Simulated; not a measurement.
Read the following structure.

```xyz
2
Lattice="2.6502 0.0000 0.0000 0.0000 2.6502 0.0000 0.0000 0.0000 4.4975" Properties=species:S:1:pos:R:3 pbc="T T T"
Al    0.0000    0.0000    0.0000
Al    1.3251    1.3251    2.2487
```

### Work out the structure from the coordinates.

The element is aluminium. Its lattice is body-centred tetragonal, its space group I4/mmm (No. 139). The cell holds two atoms.

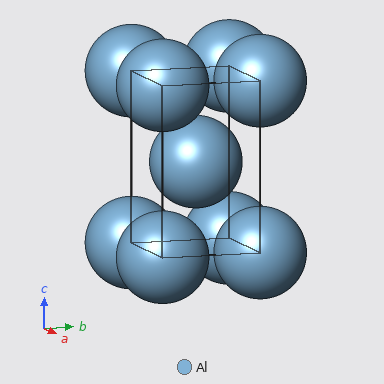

This space-filling model is shown slightly off an axis. The frame is the conventional unit cell; atoms at its boundary are shown with their periodic copies. Colours: aluminium light blue.

The cell started as a structure as deposited in the Crystallography Open Database. The cell was then strained or its atoms displaced on purpose. The program was used for an electronic-structure calculation on it.

Cost: the PBE+D3(BJ) single point behind this needed 3.3 s of wall time on one thread of AMD EPYC 9R45 (Zen 5), with a peak memory of 0.54 GiB. The host was shared, and the program was a development build.
